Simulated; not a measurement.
## Single-point calculation, with input and output: PbBrCl

The run: single-point calculation of PbBrCl (12 atoms in the cell). Method and program: DFT, PBE, plane waves, PAW, Ueff = 20 eV on Pb p, no spin polarisation.

The structure derives from a Materials Project entry. Some settings of this run were made unusual or wrong on purpose.

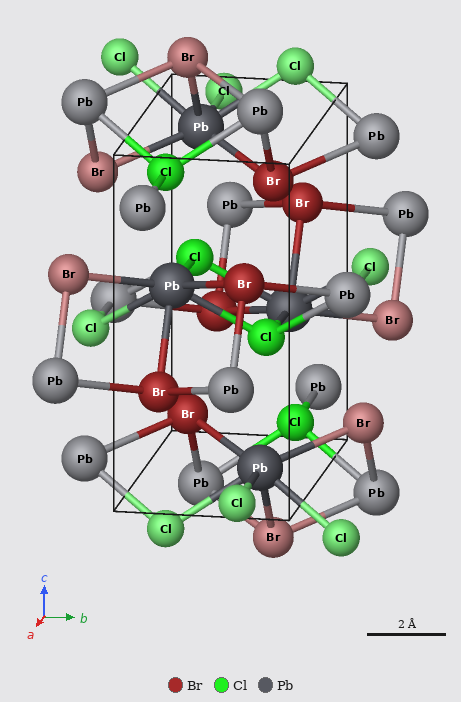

Fig. 1: The input geometry (ball-and-stick view of the cell of the calculation, seen slightly off an axis; neighbours outside the cell are drawn fainter). An atom can appear more than once, as a periodic image.

**The input**
```yaml
crystal:
  lattice:
    - [7.9416287062, 0.0, 0.0]
    - [0.0, 4.6452013278, 0.0]
    - [0.0, 0.0, 9.6106077736]
  atoms:
    - { symbol: Br, position: [0.4807826875, 0.25, 0.1627063878] }
    - { symbol: Br, position: [0.5192173125, 0.75, 0.8372936122] }
    - { symbol: Br, position: [0.0192173125, 0.75, 0.6627063878] }
    - { symbol: Br, position: [0.9807826875, 0.25, 0.3372936122] }
    - { symbol: Cl, position: [0.8597655408, 0.25, 0.9262431374] }
    - { symbol: Cl, position: [0.1402344592, 0.75, 0.0737568626] }
    - { symbol: Cl, position: [0.6402344592, 0.75, 0.4262431374] }
    - { symbol: Cl, position: [0.3597655408, 0.25, 0.5737568626] }
    - { symbol: Pb, position: [0.7545416543, 0.25, 0.5841090687] }
    - { symbol: Pb, position: [0.2454583457, 0.75, 0.4158909313] }
    - { symbol: Pb, position: [0.7454583457, 0.75, 0.0841090687] }
    - { symbol: Pb, position: [0.2545416543, 0.25, 0.9158909313] }
basis:
  ecutwfc: 420
kpoints:
  mp_grid: { grid: [4, 6, 4] }
hamiltonian:
  xc: pbe
  hubbard: { sites: [{ species: Pb, l: p, u_eff: 20.0 }] }
scf:
  occupations: { method: gaussian, width: 0.02 }
  max_iter: 50
output:
  forces: true
  eigenvalues: true
  stress: true
```

Run on 8 threads of Arm Neoverse V1, 24 GiB of memory available, shared host.

Run as:
```bash
dft run input.yaml --threads 8 --pin off --max-ram 14336MiB --backend cpu --events-out ev --progress --plain --runs-dir out
```

**The program's output**
```
Br: projections on atomic orbitals take those of the free atom [Ar 3d10] 4s2 4p5, of charge +0.00 (hamiltonian.pseudopotentials.projection_atoms); the dataset's partial waves leave at most 2.8e-6 of an orbital's norm unspanned inside its sphere
Cl: projections on atomic orbitals take those of the free atom [Ne] 3s2 3p5, of charge +0.00 (hamiltonian.pseudopotentials.projection_atoms); the dataset's partial waves leave at most 2.1e-7 of an orbital's norm unspanned inside its sphere
Pb: projections on atomic orbitals take those of the free atom [Xe 4f14] 5d10 6s2 6p2, of charge +0.00 (hamiltonian.pseudopotentials.projection_atoms); the dataset's partial waves leave at most 2.1e-5 of an orbital's norm unspanned inside its sphere
Engine: dft, aarch64-unknown-linux-gnu
Pseudopotentials: kind: paw
Pseudopotential: Br, paw, valence charge 7, recommended cutoff 420 eV (normal), Br.paw
Pseudopotential: Cl, paw, valence charge 7, recommended cutoff 420 eV (normal), Cl.paw
Pseudopotential: Pb, paw, valence charge 14, recommended cutoff 420 eV (normal), Pb.paw
Functional definition: PBE
  parameter kappa = 0.804
  parameter beta = 0.06672455060314922
  exchange = pbe_x(kappa = kappa, mu = beta*pi^2/3)
  correlation = pbe_c(beta = beta)
Crystal: 12 atoms, lattice volume = 354.540 Å³
Basis set: ecut = 420 eV, 6921 PW (Γ), exchange–correlation on 108×64×144 points (8 copies of the dense FFT grid, shifted against one another)
Bands: 68, of which v1, the nominal top of the filled ones, is band 56 counted from 1 (55 counted from 0)
Symmetry: 8 space group operations
Space group: Pnma (ITA 62), of the structure as read, at distance tolerance 7.1e-5 Å
k-points: 36 of 96
Non-local potential: Br, projectors of the file, l = 0: 2, l = 1: 2, l = 2: 2
Non-local potential: Cl, projectors of the file, l = 0: 2, l = 1: 2, l = 2: 2
Non-local potential: Pb, projectors of the file, l = 0: 2, l = 1: 2, l = 2: 2, l = 3: 2
PAW form: soft (Blöchl's): semilocal exchange-correlation on the pseudo side does not see the compensation charge
PAW one-centre angular grid: Br, 110 points (default); XC on 64 Gauss nodes
PAW one-centre angular grid: Cl, 110 points (default); XC on 64 Gauss nodes
PAW one-centre angular grid: Pb, 590 points (default); XC on 64 Gauss nodes
Initial density: superposition of atomic densities (chi_scale 0.1, normalization cell, long waves of neutral atoms under a Hubbard term (reshape's long-wave potential 0.02 eV rms, cloud 2.66 Å wide))
Initial wavefunctions: pseudopotential atomic-orbital guess
Functional: x = pbe(κ = 0.804, μ = 0.2195149727645171), c = pbe(β = 0.06672455060314922)
SCF iter   1: F=—  HF=-63049.755776 eV  |F-HF|=—  |Δ(HF+E_count)|=         —  Δρ=3.02e-2  dr2=5.80e0  ethr=3.10e-3  ⟨swp⟩=9.8  Hψ=12270  notcnv=0
preconditioner: auto → Resta (q_TF=auto, 2.252 Å⁻¹)  ε∞=2.8  [insulator: Δε(μ)=6.171 eV  Ē_g=15.732 eV  σ=0.020 eV  W_gap=1.00  n_scr=72 (ndim 8)  ℏωp=20.9 eV  f_vac=0.000  D(μ)=0.00/eV (n_scr^D=0)  ε∞_Penn≈2.8]
SCF iter   2: F=—  HF=-63057.005676 eV  |F-HF|=—  |Δ(HF+E_count)|=    7.25e0  Δρ=1.93e-2  dr2=2.67e0  ethr=3.10e-3  ⟨swp⟩=5.0  Hψ=4805  notcnv=0  defer=209
SCF iter   3: F=—  HF=-63061.009354 eV  |F-HF|=—  |Δ(HF+E_count)|=    4.00e0  Δρ=5.20e-3  dr2=9.24e-2  ethr=2.38e-3  ⟨swp⟩=5.8  Hψ=4994  notcnv=0  defer=189
SCF iter   4: F=—  HF=-63061.049845 eV  |F-HF|=—  |Δ(HF+E_count)|=   4.05e-2  Δρ=1.59e-3  dr2=1.44e-2  ethr=8.25e-5  ⟨swp⟩=4.9  Hψ=4937  notcnv=0  defer=189
SCF iter   5: F=—  HF=-63061.053683 eV  |F-HF|=—  |Δ(HF+E_count)|=   3.84e-3  Δρ=4.04e-4  dr2=8.64e-4  ethr=1.29e-5  ⟨swp⟩=4.2  Hψ=3919  notcnv=0  defer=189
SCF iter   6: F=—  HF=-63061.054046 eV  |F-HF|=—  |Δ(HF+E_count)|=   3.62e-4  Δρ=8.12e-5  dr2=3.79e-5  ethr=7.71e-7  ⟨swp⟩=3.0  Hψ=4478  notcnv=0  defer=189
SCF iter   7: F=—  HF=-63061.054347 eV  |F-HF|=—  |Δ(HF+E_count)|=   3.02e-4  Δρ=2.03e-5  dr2=1.88e-6  ethr=3.38e-8  ⟨swp⟩=2.7  Hψ=5198  notcnv=0  defer=189
SCF iter   8: F=—  HF=-63061.054349 eV  |F-HF|=—  |Δ(HF+E_count)|=   2.12e-6  Δρ=6.77e-6  dr2=2.87e-7  ethr=1.68e-9  ⟨swp⟩=2.4  Hψ=3967  notcnv=0  defer=189
SCF iter   9: F=-63061.054349 eV  HF=-63061.054349 eV  |F-HF|=4.05e-9  |Δ(HF+E_count)|=   1.21e-7  Δρ=1.23e-6  dr2=6.38e-9  ethr=8.93e-11  ⟨swp⟩=23.6  Hψ=19480  notcnv=0
SCF 1 converged in 9 iterations: F = -63061.054349 eV  dr2 = 6.38e-9
  greatest PAW one-centre occupation: 0.984 electrons in one spin orbital (limit 2), on the Pb atom at site 9 (counted from 0), in its partial waves of l = 2
SCF converged after 9 iterations
Free energy (F): -63061.054349 eV
Harris-Foulkes:  -63061.054349 eV  (|F-HF|=4.05e-9)
Internal energy: -63061.054349 eV  (E = F + TS)
E sigma→0 (E₀):  -63061.054349 eV
Fermi energy:    8.381674 eV
--- Per-component energies (eV) ---
  E_band       = -459.157130
  E_kinetic    = 2355.196754
  E_local      = -6761.107953  (includes V_loc(G=0)·N_el)
  E_nonlocal   = 1805.827234
  E_hartree    = 2457.145229
  E_xc         = -2388.075188
  E_vxc        = -1452.755022  (∫ρ·V_xc dr)
  E_hubbard    = 15.277067  (on-site DFT+U / exact-exchange correction)
  E_vhub       = 14.153160  (the Hubbard potential's part of the band-sum identity)
  E_paw        = -53225.180002  (= ΣΔE_a)
  E_vpaw       = -1334.766005  (= ΣTr[D̂ρ^β])
  E_aug_tail   = 0.000554  (compensation charges beyond the density's cutoff)
  E_ewald      = -7320.138044
  E_smearing   = -0.000000  (= −TS)
  E_closure    = 0.000000  (closes the sum)
  Σ components = -63061.054349   (vs F -63061.054349, Δ=0.00e0)
--- Forces (eV/Å), atoms counted from 1 ---
  atom   1  Br     0.11102660     0.00000000     0.98386214
  atom   2  Br    -0.11102660    -0.00000000    -0.98386214
  atom   3  Br    -0.11102660     0.00000000     0.98386214
  atom   4  Br     0.11102660     0.00000000    -0.98386214
  atom   5  Cl     0.05743776    -0.00000000    -0.54198778
  atom   6  Cl    -0.05743776    -0.00000000     0.54198778
  atom   7  Cl    -0.05743776     0.00000000    -0.54198778
  atom   8  Cl     0.05743776    -0.00000000     0.54198778
  atom   9  Pb    -0.62272598     0.00000000     1.22810292
  atom  10  Pb     0.62272598     0.00000000    -1.22810292
  atom  11  Pb     0.62272598     0.00000000     1.22810292
  atom  12  Pb    -0.62272598    -0.00000000    -1.22810292
  max |Σ_I F_I| component: 2.22e-16 eV/Å
--- Stress (GPa, compression-positive) ---
       11.702508      -0.000000       0.000000
       -0.000000      13.409974       0.000000
        0.000000       0.000000      10.575549
  P = ⅓ Tr σ = 11.8960 GPa (118.960 kbar)
--- Band table (eV; the first three rows and the last of 36) ---
  k-point 0: bands = ["-12.9381", "-12.9370", "-12.9262", "-12.9254", "-12.9135", "-12.9072", "-12.9070", "-12.9055", "-12.9055", "-12.9040", "-12.9034", "-12.9031", "-12.9024", "-12.9023", "-12.9011", "-12.8997", "-12.8996", "-12.8980", "-12.8935", "-12.8935", "-8.5451", "-7.7758", "-7.7220", "-7.4698", "-7.2257", "-7.1047", "-6.9770", "-6.9462", "-3.4292", "-3.2681", "-2.8292", "-2.2715", "3.2740", "3.3037", "3.3363", "3.3902", "3.4514", "3.6295", "3.6930", "3.7269", "4.0655", "4.1180", "4.1227", "4.1561", "4.1579", "4.2392", "4.4021", "4.4256", "4.5305", "4.5593", "4.7472", "4.7763", "4.8410", "4.9194", "5.0140", "5.2187", "11.5446", "12.4000", "12.6558", "12.8912", "13.0939", "13.4224", "13.6162", "13.8743", "13.9610", "14.0887", "14.1106", "14.3222"]
  k-point 1: bands = ["-12.9379", "-12.9371", "-12.9261", "-12.9255", "-12.9122", "-12.9077", "-12.9068", "-12.9057", "-12.9053", "-12.9042", "-12.9031", "-12.9030", "-12.9027", "-12.9018", "-12.9014", "-12.9000", "-12.8994", "-12.8982", "-12.8935", "-12.8935", "-8.3699", "-7.8448", "-7.6690", "-7.4920", "-7.1982", "-7.0802", "-7.0245", "-6.9649", "-3.4209", "-3.3034", "-2.7377", "-2.3467", "3.1638", "3.3000", "3.3485", "3.4270", "3.4725", "3.6801", "3.6957", "3.7719", "3.9485", "4.0314", "4.1609", "4.1616", "4.1718", "4.3789", "4.3905", "4.4329", "4.5213", "4.6359", "4.7772", "4.7967", "4.8032", "4.8809", "5.0014", "5.1303", "11.6797", "12.4152", "12.6834", "12.7613", "13.0107", "13.4559", "13.4851", "13.6951", "13.7075", "13.7384", "13.7899", "14.1019"]
  k-point 2: bands = ["-12.9375", "-12.9375", "-12.9258", "-12.9258", "-12.9096", "-12.9096", "-12.9062", "-12.9062", "-12.9048", "-12.9048", "-12.9029", "-12.9029", "-12.9022", "-12.9022", "-12.9009", "-12.9009", "-12.8988", "-12.8988", "-12.8935", "-12.8935", "-8.0576", "-8.0576", "-7.5646", "-7.5646", "-7.1208", "-7.1208", "-7.0209", "-7.0209", "-3.3747", "-3.3747", "-2.5351", "-2.5351", "3.1723", "3.1723", "3.3825", "3.3825", "3.6161", "3.6161", "3.8242", "3.8242", "3.8858", "3.8858", "4.1630", "4.1630", "4.2848", "4.2848", "4.4332", "4.4332", "4.6409", "4.6409", "4.7749", "4.7749", "4.8624", "4.8624", "4.9974", "4.9974", "12.0700", "12.0700", "12.6799", "12.6799", "13.1862", "13.1862", "13.4546", "13.4546", "13.5960", "13.5960", "13.7451", "13.7451"]
  k-point 35: bands = ["-12.9254", "-12.9254", "-12.9254", "-12.9254", "-12.9182", "-12.9182", "-12.9182", "-12.9182", "-12.9080", "-12.9080", "-12.9080", "-12.9080", "-12.9015", "-12.9015", "-12.9015", "-12.9015", "-12.8916", "-12.8916", "-12.8916", "-12.8916", "-7.5554", "-7.5554", "-7.5554", "-7.5554", "-7.0586", "-7.0586", "-7.0586", "-7.0586", "-3.3347", "-3.3347", "-3.3347", "-3.3347", "3.3275", "3.3275", "3.3275", "3.3275", "3.4821", "3.4821", "3.4821", "3.4821", "3.9383", "3.9383", "3.9383", "3.9383", "4.5407", "4.5407", "4.5407", "4.5407", "4.6850", "4.6850", "4.6850", "4.6850", "5.0034", "5.0034", "5.0034", "5.0034", "13.1272", "13.1272", "13.1272", "13.1272", "13.5863", "13.5863", "13.5863", "13.5863", "14.1745", "14.1745", "14.1745", "14.1745"]
Occupation matrices written to [file]
```

**Outcome**

| quantity | value |
| --- | --- |
| outcome | converged |
| space group (tolerance 0.01 Å) | Pnma (62) |
| electrons treated | 112 |
| free energy | −63061.0543 eV |
| Fermi energy | 8.382 eV |
| gap on the k-point mesh | 6.33 eV |
| pressure | 11.90 GPa |
| largest force (length of the vector) | 1.377 eV/Å |
| wall time | 12 s (CPU time 94 s) |
| peak memory | 2 GiB |

A setting was made wrong on purpose: an enormous or negative U (`hamiltonian.hubbard`). Such a U drives the occupations to unphysical values. The run converged all the same; its numbers are those of the faulty input and shouldn't be used.
